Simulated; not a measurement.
```
CELL_PARAMETERS angstrom
3.45145 0.00000 0.00000
-1.72573 2.98904 0.00000
0.00000 0.00000 9.38904
ATOMIC_POSITIONS crystal
P 0.66667 0.33333 0.10625
P 0.33333 0.66667 0.43959
P 0.00000 0.00000 0.77292
P 0.00000 0.00000 0.22708
P 0.66667 0.33333 0.56041
P 0.33333 0.66667 0.89375
```

Space group R-3m; a cell that goes back to a database of computed crystals (as listed there, or changed since), not necessarily the ambient phase.

The calculation used an electronic-structure code, Kohn-Sham DFT of a periodic cell, PBEsol, all-electron PAW datasets made for the crystal.

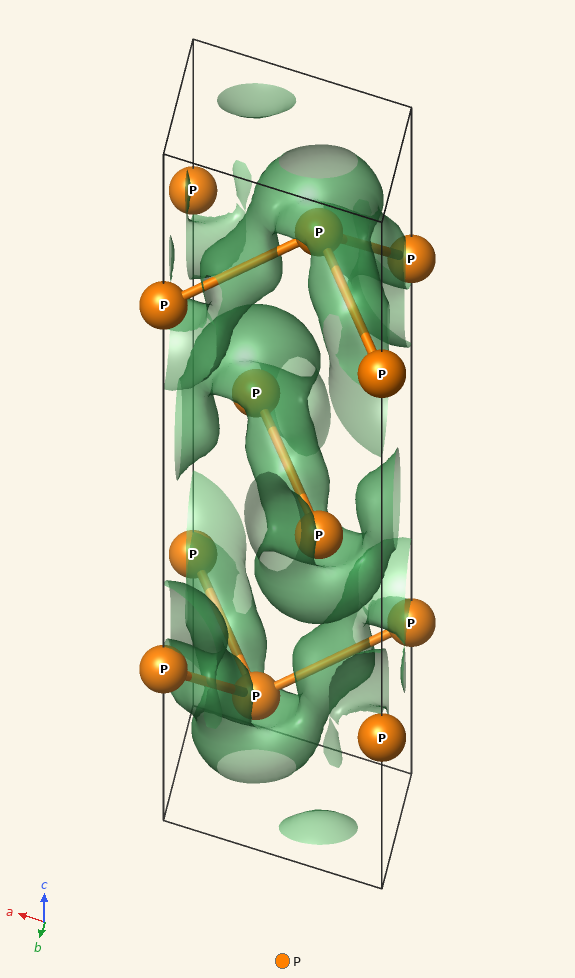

P. Isosurface of the ELF at 0.75 (green), seen at an oblique angle. Core shells are left out. Sticks mark near contacts.

In a PAW calculation such maps are meaningful between the atoms, not at the nuclei.

### Where are the electrons localised?

The surface consists of sheets that run through the cell in two directions, counted in one cell of 6 atoms. Any copies at cell faces, edges or corners count once. There are no localised bonds or lone pairs at this value. Along the contacts the grid gives the following. P–P (2.29 Å): the ELF peaks at about 0.85 between the atoms.

### Does the calculation make it a metal, or give it a gap?

It is gapless in this calculation (a metal or semimetal).

The PBEsol band structure behind this (2 atoms in its input) took 5.5 s (wall time) on one thread of AMD EPYC 7R43 (Zen 3), with a peak memory of 0.34 GiB. The command was `dft run input.yaml --threads 1 --pin off --max-ram 3072MiB --backend cpu --events-out ev --progress --plain --runs-dir out`. The host was shared with other jobs. The program was a development build.
